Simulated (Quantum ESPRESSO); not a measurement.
## A series of single points on Sn2Pt

System: Sn2Pt (Fm-3m, 3 atoms in the cell).
Method: Kohn-Sham DFT of a periodic cell, r2SCAN, SG15 PBE 1.2, no spin polarisation (Quantum ESPRESSO 7.5).

The 7 runs differ only in the geometry, by an even scaling of the cell at fixed fractional positions. The structure derives from an entry of the Crystallography Open Database.

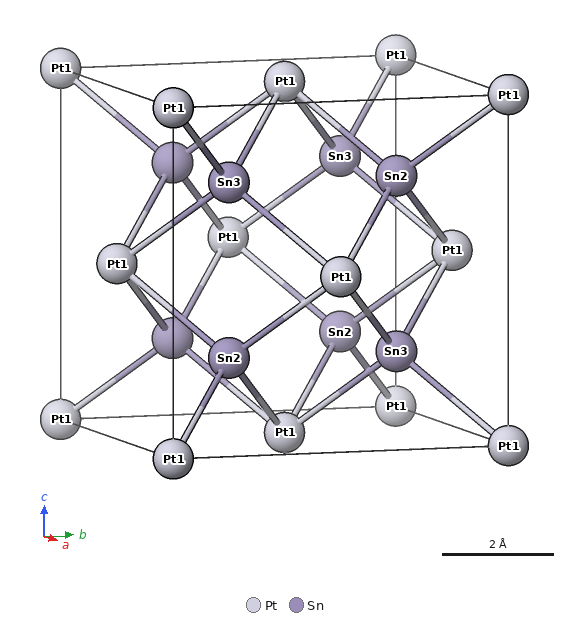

Figure 1. The structure of run 4 (ball-and-stick view of the cell 4 times as large as that of the calculation, set on its symmetry axes, seen slightly off an axis; atoms are numbered from 1 in the order of the input).

**Input of run 4**
```
&CONTROL
  calculation = 'scf'
  prefix = 'pwscf'
  outdir = './tmp'
  pseudo_dir = './pseudo'
  tprnfor = .true.
  tstress = .true.
  disk_io = 'nowf'
/
&SYSTEM
  ibrav = 0
  nat = 3
  ntyp = 2
  ecutwfc = 70
  nbnd = 32
  input_dft = 'r2scan'
  occupations = 'smearing'
  smearing = 'fd'
  degauss = 0.00367493
  nosym = .true.
  nr1 = 48
  nr2 = 48
  nr3 = 48
/
&ELECTRONS
  conv_thr = 1d-08
  electron_maxstep = 120
  mixing_beta = 0.5
/
ATOMIC_SPECIES
Pt   195.0840 Pt_ONCV_PBE-1.2.upf
Sn   118.7100 Sn_ONCV_PBE-1.2.upf
CELL_PARAMETERS angstrom
   0.0000000000    3.2125000000    3.2125000000
   3.2125000000    0.0000000000    3.2125000000
   3.2125000000    3.2125000000    0.0000000000
ATOMIC_POSITIONS crystal
Pt     0.0000000000    0.0000000000    0.0000000000
Sn     0.7500000000    0.7500000000    0.7500000000
Sn     0.2500000000    0.2500000000    0.2500000000
K_POINTS automatic
4 4 4 0 0 0
```

Command:
```bash
OMP_NUM_THREADS=1 mpirun -n 2 pw.x -nk 2 -in pw.in > pw.out
```

Run 3 differs from it as follows:
```diff
-   0.0000000000    3.2125000000    3.2125000000
-   3.2125000000    0.0000000000    3.2125000000
-   3.2125000000    3.2125000000    0.0000000000
+   0.0000000000    3.1909389477    3.1909389477
+   3.1909389477    0.0000000000    3.1909389477
+   3.1909389477    3.1909389477    0.0000000000
```

**Results, with one run withheld**

```tsv
run	volume per atom (Å³)	free energy per atom, from the lowest run given (meV)	pressure (GPa)
1	20.776	49.59	10.54
2	21.218	25.03	7.18
3	21.660	?	?
4	22.102	1.15	1.55
5	22.544	0.00	−0.81
6	22.986	4.97	−2.90
7	23.428	15.37	−4.75
```

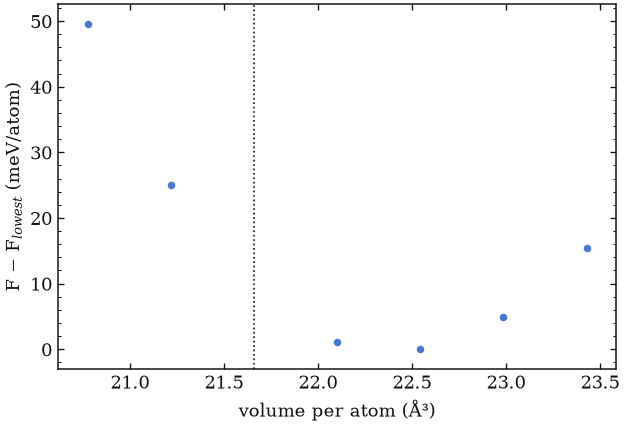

Figure 2. Free energy per atom of the runs given; the dotted line marks run 3.

What should run 3 give?

A cubic polynomial in V^(−2/3) (the Birch–Murnaghan form), fitted to the 6 runs given, misses them by at most 0.01 meV per atom. With x = V^(−2/3) − 0.12682 Å⁻², it reads F = 0.77865 + 2279.5 x + 1.1736e+06 x² + 4.6613e+06 x³ (meV per atom). At run 3 it gives 9.21 meV per atom, and the run itself gives 9.21. The slope of the fit gives a pressure −dF/dV of 4.27 GPa there, and the run prints 4.20 GPa. The two needn't agree exactly: the fit is approximate, and the printed stress carries an error of its own. The fit has its minimum at 22.400 Å³ per atom, where V d²F/dV² gives 117 GPa: the bulk modulus at this level, since symmetry fixes the shape and the positions.

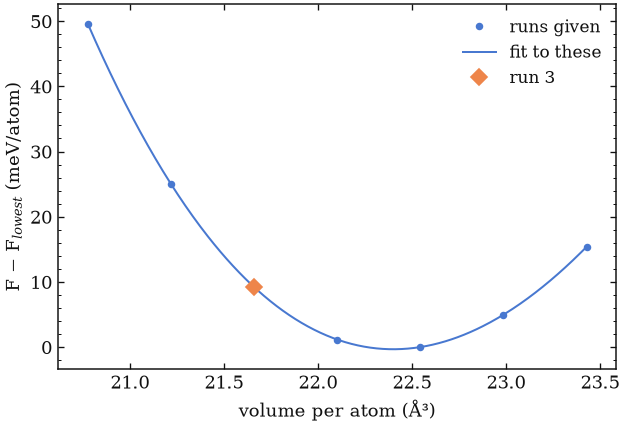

Figure 3. The fit and the withheld run.

**Some lines of the output (run 3)**
```
[...]
     total energy              =    -482.27335005 Ry
     total energy              =    -482.52181859 Ry
     total energy              =    -482.51785709 Ry
     total energy              =    -482.54307449 Ry
     total energy              =    -482.54368147 Ry
     total energy              =    -482.54372561 Ry
     total energy              =    -482.54373165 Ry
     total energy              =    -482.54373243 Ry
     total energy              =    -482.54373245 Ry
     the Fermi energy is    16.6120 ev
!    total energy              =    -482.54373245 Ry
     The total energy is F=E-TS. E is the sum of the following terms:
     Computing stress (Cartesian axis) and pressure
          total   stress  (Ry/bohr**3)                   (kbar)     P=       41.98
```

Notes: Further notes kept with the run: potentials made for another functional. Notes on the run: SCF correction compared to forces is large. Points of doubt noted for this run: coarse mesh; potentials made for another functional. Spin–orbit coupling is left out, which matters for Pt.

Timing: 7 timed runs behind this (r2SCAN single point; inputs of 3 atoms) took 2.6 to 3 min of wall time each (median 2.9 min), on 2 MPI ranks of Arm Neoverse V1. The hosts were shared with other jobs.
